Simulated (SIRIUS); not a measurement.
**MgO: 7 runs along one coordinate**

System: MgO (Fm-3m, 2 atoms in the cell).
Method: Kohn-Sham DFT of a periodic cell, PBEsol, dojo-sr-pbesol-0.4.1-standard, no spin polarisation (SIRIUS 7.12.0).

The 7 runs differ only in the geometry, by an even scaling of the cell at fixed fractional positions. The structure derives from a Materials Project entry.

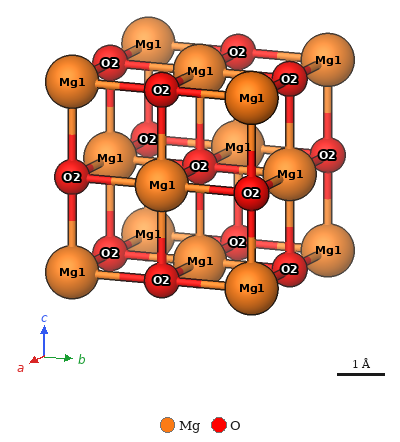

Figure 1. The structure of run 4 (ball-and-stick view of the cell 4 times as large as that of the calculation, set on its symmetry axes, seen slightly off an axis; atoms are numbered from 1 in the order of the input).

## Input of run 4
```
{
  "control": {
    "processing_unit": "cpu",
    "verbosity": 2,
    "num_bands_to_print": 15,
    "print_forces": true,
    "print_stress": true
  },
  "parameters": {
    "electronic_structure_method": "pseudopotential",
    "xc_functionals": ["XC_GGA_X_PBE_SOL", "XC_GGA_C_PBE_SOL"],
    "gk_cutoff": 9.2,
    "pw_cutoff": 18.4,
    "ngridk": [11, 11, 11],
    "shiftk": [0, 0, 0],
    "smearing": "fermi_dirac",
    "smearing_width": 0.0018374661,
    "num_bands": 15,
    "num_mag_dims": 0,
    "num_dft_iter": 100,
    "energy_tol": 1e-08,
    "density_tol": 1e-06
  },
  "iterative_solver": {
    "type": "davidson",
    "min_tolerance": 1e-10
  },
  "mixer": {
    "type": "anderson",
    "beta": 0.7,
    "max_history": 8
  },
  "settings": {
    "tol_ne": 1e-10,
    "pseudo_grid_cutoff": 6.5
  },
  "unit_cell": {
    "lattice_vectors": [
      [0.0, 3.962758315162, 3.962758315162],
      [3.962758315162, 0.0, 3.962758315162],
      [3.962758315162, 3.962758315162, 0.0]
    ],
    "atom_coordinate_units": "lattice",
    "atom_types": ["Mg", "O"],
    "atom_files": {
      "Mg": "Mg.json",
      "O": "O.json"
    },
    "atoms": {
      "Mg": [
        [0.0, 0.0, 0.0]
      ],
      "O": [
        [0.5, 0.5, 0.5]
      ]
    }
  }
}
```

Command:
```bash
upf_to_json Mg.upf
upf_to_json O.upf
OMP_NUM_THREADS=1 sirius.scf --input=sirius.json --output=out.json --task=0
```

Lattice vectors (Å) and fractional positions of run 4:
```
   0.000000    2.097001    2.097001
   2.097001    0.000000    2.097001
   2.097001    2.097001    0.000000
Mg  0.000000  0.000000  0.000000
O   0.500000  0.500000  0.500000
```

Run 6 differs from it as follows:
```diff
-      [0.0, 3.962758315162, 3.962758315162],
-      [3.962758315162, 0.0, 3.962758315162],
-      [3.962758315162, 3.962758315162, 0.0]
+      [0.0, 4.014905852001, 4.014905852001],
+      [4.014905852001, 0.0, 4.014905852001],
+      [4.014905852001, 4.014905852001, 0.0]
```

## Results, with one run withheld

| run | volume per atom (Å³) | free energy per atom, from the lowest run given (meV) | pressure (GPa) | gap on the mesh (eV) |
| --- | --- | --- | --- | --- |
| 1 | 8.668 | 27.93 | 13.95 | 5.43 |
| 2 | 8.853 | 14.33 | 9.65 | 5.20 |
| 3 | 9.037 | 5.43 | 5.76 | 4.99 |
| 4 | 9.221 | 0.79 | 2.25 | 4.79 |
| 5 | 9.406 | 0.00 | −0.92 | 4.60 |
| 6 | 9.590 | ? | ? | ? |
| 7 | 9.775 | 8.50 | −6.39 | 4.24 |

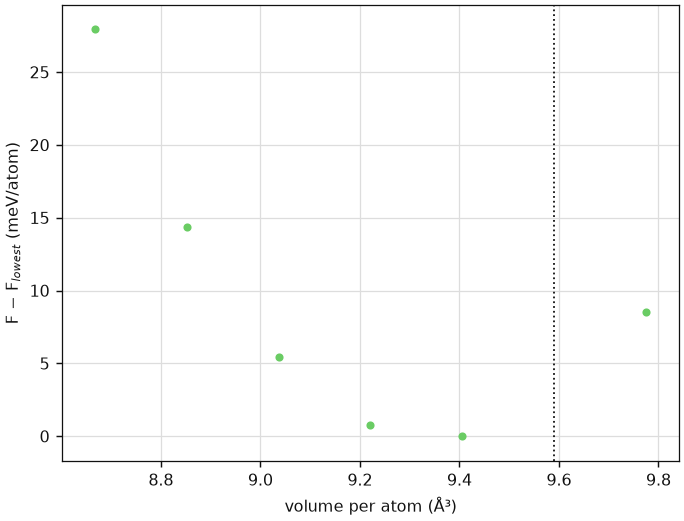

Figure 2. Free energy per atom of the runs given; the dotted line marks run 6.

Fit the runs given and predict run 6.

A cubic polynomial in V^(−2/3) (the Birch–Murnaghan form), fitted to the 6 runs given, misses them by at most 0.02 meV per atom. With x = V^(−2/3) − 0.22862 Å⁻², it reads F = 2.1615 + 1374.3 x + 2.0402e+05 x² + 4855.2 x³ (meV per atom). At run 6 it gives 2.65 meV per atom, and the run itself gives 2.68. The slope of the fit gives a pressure −dF/dV of −3.73 GPa there, and the run prints −3.79 GPa. The two needn't agree exactly: the fit is approximate, and the printed stress is taken on a finite basis. The fit has its minimum at 9.354 Å³ per atom, where V d²F/dV² gives 158 GPa: the bulk modulus at this level, since symmetry fixes the shape and the positions. The gap on the mesh goes, without turning, from 5.43 eV in run 1 to 4.24 eV in run 7; run 6 has 4.41 eV. These are gaps of this functional on this mesh, which can miss the band edges; they aren't the measured gap.

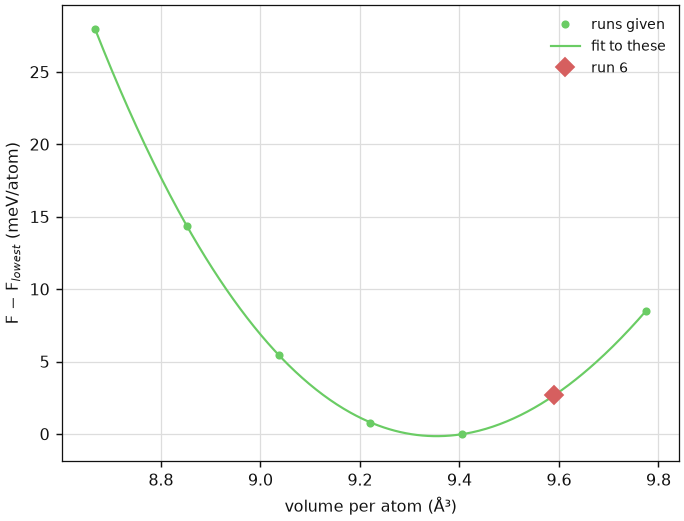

Figure 3. The fit and the withheld run.

## Some lines of the output (run 6)
```
[...]
[find] band gap (eV)                  :       4.41232500
[find] Efermi                         :       0.34171577
[find] Total energy                   :     -75.91194085 (Ha),    -151.82388170 (Ry)
[find] Free energy (E-TS)             :     -75.91194085 (Ha),    -151.82388170 (Ry)
[find] band gap (eV)                  :       4.41320186
[find] Efermi                         :       0.34172596
[find] band gap (eV)                  :       4.41353318
[find] Efermi                         :       0.34172735
[find] band gap (eV)                  :       4.41348463
[find] Efermi                         :       0.31973375
[find] band gap (eV)                  :       4.41347543
[find] Efermi                         :       0.38057870
[find] band gap (eV)                  :       4.41347965
[find] Efermi                         :       0.38057861
```

Cost: 7 timed runs behind this (PBEsol single point; inputs of 2 atoms) needed 13 to 15 s of wall time each (median 14 s), on one thread of Intel Xeon 6975P-C (Granite Rapids). The hosts were shared with other jobs.
